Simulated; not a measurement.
## Run report: Ir16O, geometry relaxation (part 3 of 3)

The same run, continued: Ir16O (slab, 17 atoms in the cell); DFT PBE+D3(BJ), scalar-relativistic, plane waves, PAW, no spin polarisation; cutoff 420 eV, 6×6×1 k-mesh, Gaussian smearing of 0.1 eV. The structure derives from an entry of the Crystallography Open Database. The input holds or restrains some coordinates.

Geometry of the input (Å; fractional positions):
```
5.4314  0.0000  0.0000
-2.7157  4.7037  0.0000
0.0000  0.0000  25.6520
Ir 0.3333  0.1667  0.3314
Ir 0.3333  0.6667  0.3314
Ir 0.8333  0.1667  0.3314
Ir 0.8333  0.6667  0.3314
Ir 0.6667  0.3333  0.4178
Ir 0.6667  0.8333  0.4178
Ir 0.1667  0.3333  0.4178
Ir 0.1667  0.8333  0.4178
Ir 0.0000  0.5000  0.5030
Ir 0.0000  0.0000  0.5030
Ir 0.5000  0.5000  0.5030
Ir 0.5000  0.0000  0.5030
Ir 0.3333  0.6667  0.5883
Ir 0.3333  0.1667  0.5883
Ir 0.8333  0.6667  0.5883
Ir 0.8333  0.1667  0.5883
O  0.1667  0.3333  0.6413
```

Output, continued
```
  k-point 2: bands = ["-87.5211", "-87.4989", "-87.4905", "-87.4564", "-87.4416", "-87.4313", "-87.4270", "-87.2834", "-87.2427", "-87.2197", "-87.2138", "-86.9192", "-86.8529", "-86.8357", "-86.8294", "-86.7042", "-44.6722", "-44.6567", "-44.6531", "-44.6258", "-44.6112", "-44.5851", "-44.5781", "-44.5661", "-44.4197", "-44.4175", "-44.3878", "-44.3554", "-44.3434", "-44.3194", "-44.3088", "-44.2789", "-44.2600", "-44.2490", "-44.2169", "-44.2064", "-44.2027", "-44.1852", "-44.1366", "-44.1271",
      "-44.1063", "-44.0906", "-44.0818", "-44.0600", "-44.0052", "-43.9856", "-43.9758", "-43.9314", "-43.9223", "-43.8943", "-43.8433", "-43.8180", "-43.7254", "-43.7093", "-43.6702", "-43.6374", "-43.6084", "-43.6018", "-43.5811", "-43.5634", "-43.5580", "-43.5418", "-43.5260", "-43.4820", "-14.2262", "-4.1177", "-2.7260", "-2.4528", "-2.0410", "-1.7886", "-1.6066", "-1.5835", "-1.5187", "-1.4968", "-1.4620", "-1.3394", "-1.0993", "-1.0840", "-0.9963", "-0.8850",
      "-0.8297", "-0.7212", "-0.3967", "-0.3366", "-0.1410", "0.0809", "0.1210", "0.2196", "0.2294", "0.4622", "0.6367", "0.6483", "0.8346", "0.9492", "1.0121", "1.1807", "1.3109", "1.3836", "1.5098", "1.6951", "1.7011", "1.7557", "1.8382", "1.9086", "2.0206", "2.0527", "2.1435", "2.2327", "2.2448", "2.3273", "2.3737", "2.4395", "2.4882", "2.6377", "2.9072", "3.0355", "3.1784", "3.2010", "3.2676", "3.3365",
      "3.3549", "3.4608", "3.4736", "3.5766", "3.7087", "3.7100", "3.9525", "4.1968", "4.2779", "4.3747", "4.5454", "4.6487", "4.6771", "4.7870", "4.7931", "4.8426", "4.8929", "5.0307", "5.1246", "5.3843", "5.4522", "5.5412", "5.5615", "5.6835", "5.7156", "6.0073", "6.1497", "6.2292", "6.3220", "6.5328", "6.5494", "6.7978", "6.8159", "7.5814", "7.8235", "8.2422", "8.3383", "8.7813", "8.9626", "9.1927",
      "9.5570", "9.9979", "10.3887", "11.4070", "11.5636", "11.6960", "11.8473"]
  k-point 6: bands = ["-87.5090", "-87.5074", "-87.4934", "-87.4529", "-87.4420", "-87.4339", "-87.4277", "-87.2837", "-87.2381", "-87.2241", "-87.2139", "-86.9176", "-86.8456", "-86.8456", "-86.8284", "-86.7043", "-44.6012", "-44.5957", "-44.5859", "-44.5832", "-44.5497", "-44.5358", "-44.5183", "-44.4806", "-44.4708", "-44.4644", "-44.4134", "-44.4059", "-44.3725", "-44.3543", "-44.3402", "-44.2731", "-44.2679", "-44.2353", "-44.2288", "-44.2131", "-44.2076", "-44.2057", "-44.1794", "-44.1321",
      "-44.1130", "-44.0887", "-44.0870", "-44.0519", "-44.0361", "-43.9853", "-43.9164", "-43.8975", "-43.8894", "-43.8529", "-43.8280", "-43.8260", "-43.8254", "-43.8244", "-43.6676", "-43.6255", "-43.6252", "-43.5942", "-43.5917", "-43.5909", "-43.5736", "-43.5714", "-43.5549", "-43.4815", "-14.2102", "-2.7165", "-2.5383", "-2.5133", "-1.8979", "-1.5578", "-1.4909", "-0.9941", "-0.9828", "-0.8755", "-0.6594", "-0.6586", "-0.6349", "-0.5589", "-0.4891", "-0.3920",
      "-0.3671", "-0.2627", "-0.2186", "-0.0443", "-0.0363", "0.0193", "0.0766", "0.1065", "0.2907", "0.3699", "0.4110", "0.4873", "0.5229", "0.6349", "0.6808", "0.7318", "1.0320", "1.0797", "1.1561", "1.2003", "1.3447", "1.4141", "1.4413", "1.4659", "1.4699", "1.5096", "1.7044", "1.7108", "1.7509", "1.8621", "2.4066", "2.4391", "2.4665", "2.5962", "2.6242", "2.6505", "2.7560", "2.9238", "3.1018", "3.2747",
      "3.2986", "3.3660", "3.5174", "3.5891", "3.6188", "3.7336", "3.7866", "4.0210", "4.0633", "4.1006", "4.1044", "4.4762", "4.5843", "4.6243", "4.7846", "4.9587", "5.0508", "5.1276", "5.1433", "5.2218", "5.3924", "5.4490", "5.5383", "5.5466", "5.6000", "5.6387", "5.7119", "5.7144", "5.8350", "5.8371", "5.8432", "6.1986", "6.2987", "6.6711", "7.1334", "7.4125", "8.0834", "9.0140", "9.4367", "9.5386",
      "11.0513", "11.1319", "11.1420", "11.3608", "11.5578", "11.7892", "12.2306"]
--- Relaxed structure (6 steps of the walk, 6 accepted, 0 SCFs on fresh bases) ---
  F+E_penalty+E_count = -191533.29071684 eV   max|allowed force component| = 2.449e-2 eV/Å
  atoms:
    - { symbol: Ir, position: [0.3333333333333333, 0.16666666666666663, 0.331357893] }
    - { symbol: Ir, position: [0.3333333333333333, 0.6666666666666664, 0.331357893] }
    - { symbol: Ir, position: [0.8333333333333331, 0.16666666666666663, 0.331357893] }
    - { symbol: Ir, position: [0.8333333333333333, 0.6666666666666666, 0.331357893] }
    - { symbol: Ir, position: [0.6666666666666667, 0.33333333333333326, 0.41779711] }
    - { symbol: Ir, position: [0.6666666666666667, 0.8333333333333331, 0.41779711] }
    - { symbol: Ir, position: [0.16666666666666669, 0.3333333333333333, 0.41779711] }
    - { symbol: Ir, position: [0.1666666666666667, 0.8333333333333331, 0.41779711] }
    - { symbol: Ir, position: [-0.00024499360623131405, 0.5002449936062312, 0.502653104121795] }
    - { symbol: Ir, position: [-0.00024499360623136957, -0.0004899872124627833, 0.502653104121795] }
    - { symbol: Ir, position: [0.5004899872124626, 0.5002449936062312, 0.502653104121795] }
    - { symbol: Ir, position: [0.4999999999999999, -2.607005878703962e-17, 0.5035260934206511] }
    - { symbol: Ir, position: [0.3392338916081653, 0.6784677832163304, 0.5906565939369385] }
    - { symbol: Ir, position: [0.3392338916081653, 0.16076610839183458, 0.5906565939369385] }
    - { symbol: Ir, position: [0.8333333333333333, 0.6666666666666666, 0.5878840362827148] }
    - { symbol: Ir, position: [0.821532216783669, 0.16076610839183458, 0.5906565939369385] }
    - { symbol: O, position: [0.16666666666666669, 0.3333333333333333, 0.6391450918753605] }
```

Trajectory as extended XYZ (Å, eV, eV/Å), 6 frames, from step=1 to step=6
```
17
Lattice="5.4314 0.0000 0.0000 -2.7157 4.7037 0.0000 0.0000 0.0000 25.6520" Properties=species:S:1:pos:R:3:forces:R:3 step=1 energy=-191533.19057
Ir    1.3578    0.7839    8.5000    0.0243  -0.0140   0.2560
Ir    0.0000    3.1358    8.5000    0.0000   0.0281   0.2560
Ir    4.0735    0.7839    8.5000   -0.0243  -0.0140   0.2560
Ir    2.7157    3.1358    8.5000    0.0000   0.0000   0.3694
Ir    2.7157    1.5679   10.7173    0.0000   0.0105  -0.4602
Ir    1.3578    3.9197   10.7173    0.0091  -0.0053  -0.4602
Ir    0.0000    1.5679   10.7173    0.0000   0.0000  -0.1284
Ir   -1.3578    3.9197   10.7173   -0.0091  -0.0053  -0.4602
Ir   -1.3578    2.3518   12.9030   -0.1244   0.0718  -0.3588
Ir    0.0000    0.0000   12.9030    0.0000  -0.1436  -0.3588
Ir    1.3578    2.3518   12.9030    0.1244   0.0718  -0.3588
Ir    2.7157    0.0000   12.9030    0.0000   0.0000   0.3289
Ir    0.0000    3.1358   15.0911    0.0000   0.4636   0.5213
Ir    1.3578    0.7839   15.0911    0.4015  -0.2318   0.5213
Ir    2.7157    3.1358   15.0911    0.0000   0.0000  -0.1033
Ir    4.0735    0.7839   15.0911   -0.4015  -0.2318   0.5213
O     0.0000    1.5679   16.4511    0.0000   0.0000  -0.3413
17
Lattice="5.4314 0.0000 0.0000 -2.7157 4.7037 0.0000 0.0000 0.0000 25.6520" Properties=species:S:1:pos:R:3:forces:R:3 step=2 energy=-191533.24795
Ir    1.3578    0.7839    8.5000    0.0414  -0.0239   0.2786
Ir    0.0000    3.1358    8.5000    0.0000   0.0478   0.2786
Ir    4.0735    0.7839    8.5000   -0.0414  -0.0239   0.2786
Ir    2.7157    3.1358    8.5000    0.0000   0.0000   0.4338
Ir    2.7157    1.5679   10.7173    0.0000  -0.1387  -0.1640
Ir    1.3578    3.9197   10.7173   -0.1201   0.0693  -0.1640
Ir    0.0000    1.5679   10.7173    0.0000   0.0000  -0.0415
Ir   -1.3578    3.9197   10.7173    0.1201   0.0693  -0.1640
Ir   -1.3605    2.3534   12.9043    0.0459  -0.0265   0.1093
Ir    0.0000   -0.0031   12.9043    0.0000   0.0530   0.1093
Ir    1.3605    2.3534   12.9043   -0.0459  -0.0265   0.1093
Ir    2.7157    0.0000   12.9681    0.0000   0.0000  -0.1943
Ir    0.0000    3.1659   15.1884    0.0000   0.1154  -0.1088
Ir    1.3839    0.7689   15.1884    0.0999  -0.0577  -0.1088
Ir    2.7157    3.1358   15.0957    0.0000   0.0000  -0.0173
Ir    4.0474    0.7689   15.1884   -0.0999  -0.0577  -0.1088
O     0.0000    1.5679   16.5036    0.0000   0.0000  -0.5256
17
Lattice="5.4314 0.0000 0.0000 -2.7157 4.7037 0.0000 0.0000 0.0000 25.6520" Properties=species:S:1:pos:R:3:forces:R:3 step=3 energy=-191533.28265
Ir    1.3578    0.7839    8.5000    0.0351  -0.0203   0.2625
Ir    0.0000    3.1358    8.5000    0.0000   0.0406   0.2625
Ir    4.0735    0.7839    8.5000   -0.0351  -0.0203   0.2625
Ir    2.7157    3.1358    8.5000    0.0000   0.0000   0.4057
Ir    2.7157    1.5679   10.7173    0.0000  -0.1065  -0.3030
Ir    1.3578    3.9197   10.7173   -0.0922   0.0532  -0.3030
Ir    0.0000    1.5679   10.7173    0.0000   0.0000  -0.1321
Ir   -1.3578    3.9197   10.7173    0.0922   0.0532  -0.3030
Ir   -1.3603    2.3532   12.8955    0.0138  -0.0080   0.0160
Ir    0.0000   -0.0028   12.8955    0.0000   0.0159   0.0160
Ir    1.3603    2.3532   12.8955   -0.0138  -0.0080   0.0160
Ir    2.7157    0.0000   12.9410    0.0000   0.0000  -0.2372
Ir    0.0000    3.1762   15.1527    0.0000   0.0878   0.0490
Ir    1.3928    0.7637   15.1527    0.0760  -0.0439   0.0490
Ir    2.7157    3.1358   15.0798    0.0000   0.0000   0.0519
Ir    4.0385    0.7637   15.1527   -0.0760  -0.0439   0.0490
O     0.0000    1.5679   16.4331    0.0000   0.0000  -0.1627
17
Lattice="5.4314 0.0000 0.0000 -2.7157 4.7037 0.0000 0.0000 0.0000 25.6520" Properties=species:S:1:pos:R:3:forces:R:3 step=4 energy=-191533.28968
Ir    1.3578    0.7839    8.5000    0.0295  -0.0170   0.2663
Ir    0.0000    3.1358    8.5000    0.0000   0.0340   0.2663
Ir    4.0735    0.7839    8.5000   -0.0295  -0.0170   0.2663
Ir    2.7157    3.1358    8.5000    0.0000   0.0000   0.3854
Ir    2.7157    1.5679   10.7173    0.0000  -0.0637  -0.3430
Ir    1.3578    3.9197   10.7173   -0.0551   0.0318  -0.3430
Ir    0.0000    1.5679   10.7173    0.0000   0.0000  -0.1144
Ir   -1.3578    3.9197   10.7173    0.0551   0.0318  -0.3430
Ir   -1.3608    2.3536   12.8955    0.0091  -0.0052  -0.0082
Ir    0.0000   -0.0035   12.8955    0.0000   0.0105  -0.0082
Ir    1.3608    2.3536   12.8955   -0.0091  -0.0052  -0.0082
Ir    2.7157    0.0000   12.9198    0.0000   0.0000  -0.0686
Ir    0.0000    3.1930   15.1490    0.0000  -0.0947   0.0759
Ir    1.4074    0.7553   15.1490   -0.0820   0.0474   0.0759
Ir    2.7157    3.1358   15.0856    0.0000   0.0000  -0.0404
Ir    4.0240    0.7553   15.1490    0.0820   0.0474   0.0759
O     0.0000    1.5679   16.4024    0.0000   0.0000  -0.1354
17
Lattice="5.4314 0.0000 0.0000 -2.7157 4.7037 0.0000 0.0000 0.0000 25.6520" Properties=species:S:1:pos:R:3:forces:R:3 step=5 energy=-191533.29072
Ir    1.3578    0.7839    8.5000    0.0311  -0.0180   0.2638
Ir    0.0000    3.1358    8.5000    0.0000   0.0359   0.2638
Ir    4.0735    0.7839    8.5000   -0.0311  -0.0180   0.2638
Ir    2.7157    3.1358    8.5000    0.0000   0.0000   0.3838
Ir    2.7157    1.5679   10.7173    0.0000  -0.0601  -0.3516
Ir    1.3578    3.9197   10.7173   -0.0520   0.0300  -0.3516
Ir    0.0000    1.5679   10.7173    0.0000   0.0000  -0.1409
Ir   -1.3578    3.9197   10.7173    0.0520   0.0300  -0.3516
Ir   -1.3598    2.3530   12.8941   -0.0140   0.0081   0.0034
Ir    0.0000   -0.0023   12.8941    0.0000  -0.0161   0.0034
Ir    1.3598    2.3530   12.8941    0.0140   0.0081   0.0034
Ir    2.7157    0.0000   12.9165    0.0000   0.0000   0.0123
Ir    0.0000    3.1913   15.1515    0.0000   0.0246  -0.0092
Ir    1.4059    0.7562   15.1515    0.0213  -0.0123  -0.0092
Ir    2.7157    3.1358   15.0804    0.0000   0.0000   0.0096
Ir    4.0254    0.7562   15.1515   -0.0213  -0.0123  -0.0092
O     0.0000    1.5679   16.3954    0.0000   0.0000   0.0155
17
Lattice="5.4314 0.0000 0.0000 -2.7157 4.7037 0.0000 0.0000 0.0000 25.6520" Properties=species:S:1:pos:R:3:forces:R:3 step=6 energy=-191533.29072
Ir    1.3578    0.7839    8.5000    0.0312  -0.0180   0.2637
Ir    0.0000    3.1358    8.5000    0.0000   0.0360   0.2637
Ir    4.0735    0.7839    8.5000   -0.0312  -0.0180   0.2637
Ir    2.7157    3.1358    8.5000    0.0000   0.0000   0.3836
Ir    2.7157    1.5679   10.7173    0.0000  -0.0604  -0.3515
Ir    1.3578    3.9197   10.7173   -0.0523   0.0302  -0.3515
Ir    0.0000    1.5679   10.7173    0.0000   0.0000  -0.1405
Ir   -1.3578    3.9197   10.7173    0.0523   0.0302  -0.3515
Ir   -1.3598    2.3530   12.8941   -0.0137   0.0079   0.0032
Ir    0.0000   -0.0023   12.8941    0.0000  -0.0158   0.0032
Ir    1.3598    2.3530   12.8941    0.0137   0.0079   0.0032
Ir    2.7157    0.0000   12.9165    0.0000   0.0000   0.0118
Ir    0.0000    3.1913   15.1515    0.0000   0.0245  -0.0091
Ir    1.4059    0.7562   15.1515    0.0212  -0.0122  -0.0091
Ir    2.7157    3.1358   15.0804    0.0000   0.0000   0.0099
Ir    4.0254    0.7562   15.1515   -0.0212  -0.0122  -0.0091
O     0.0000    1.5679   16.3954    0.0000   0.0000   0.0160
```

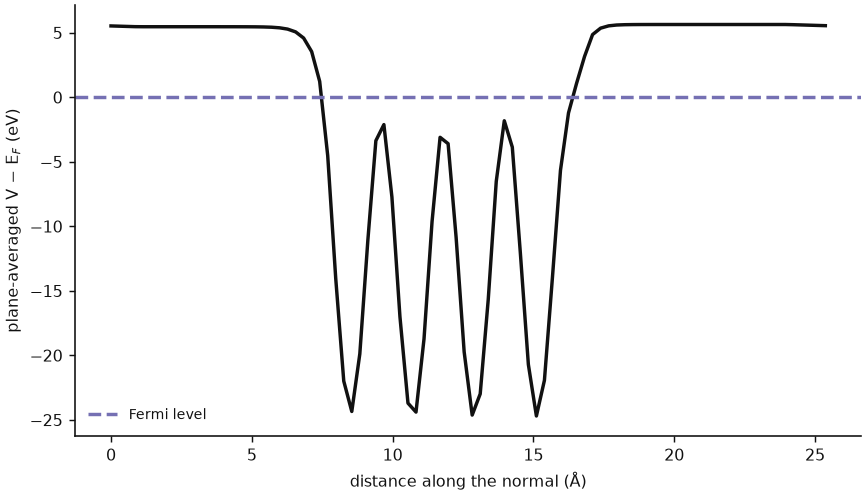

Figure 1. Plane average of the electrostatic potential energy of an electron across the cell, from the Fermi level. The vacuum level lies 5.64 eV above the Fermi level on the upper side and 5.47 eV on the lower.

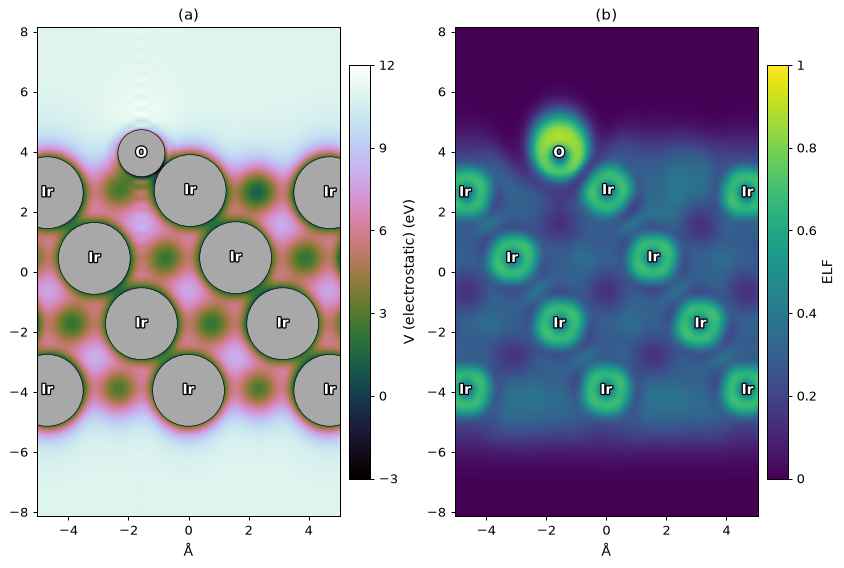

Figure 2. (a) electrostatic potential energy of an electron; (b) electron localisation function on the (110) plane of the calculation cell, a cut from vacuum to vacuum. Grey discs, where drawn, cover atomic cores. Atoms in the plane: Ir and O. Ir–O (2.05 Å): the ELF peaks at about 0.80 in the valence shell of O, 0.6 Å from its nucleus, and drops to about 0.20 between the two atoms (no shared pair; the contact is polar). The strong features right at Ir lie inside the PAW spheres (semicore, d or f shells) and say nothing about bonding. The fields are those of the smooth PAW valence density.

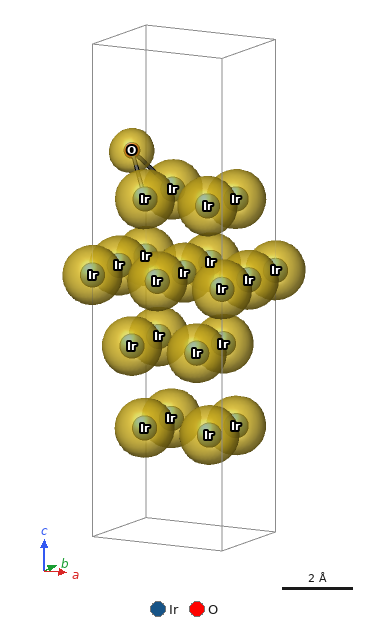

Figure 3. Isosurface of the valence pseudo-density at 1.5 e/Å³ (yellow), seen slightly off an axis. Sticks mark near contacts. At this value the density breaks into separate islands; it holds about 65 % of the electrons treated as valence (semicore included). It is pinched off along the Ir–O (2.05 Å) contacts. On the grid the lowest density along these lines, outside the cores, is 0.83 e/Å³ (Ir–O, 2.05 Å).

Summary

- outcome: converged under the restraints of the input
- electrons treated: 278
- free energy: −191533.2907 eV
- work function, top face: 5.64 eV
- work function, bottom face: 5.47 eV
- Fermi energy: 5.415 eV
- gap on the k-point mesh: none (metallic)
- final volume: 655.34 Å³
- work function (upper face): 5.64 eV
- largest force (length of the vector) at the end, held atoms and coordinates included: 0.384 eV/Å
- hardware: 4 threads of Intel Xeon (Sapphire Rapids), 64 GiB of memory available, shared host
- wall time: 88 s (CPU time 5.7 min)
- peak memory: 2.5 GiB

Notes

Warnings of the run: the exchange-correlation potential is rough where the density is thin. Spin–orbit coupling is left out, which matters for Ir.
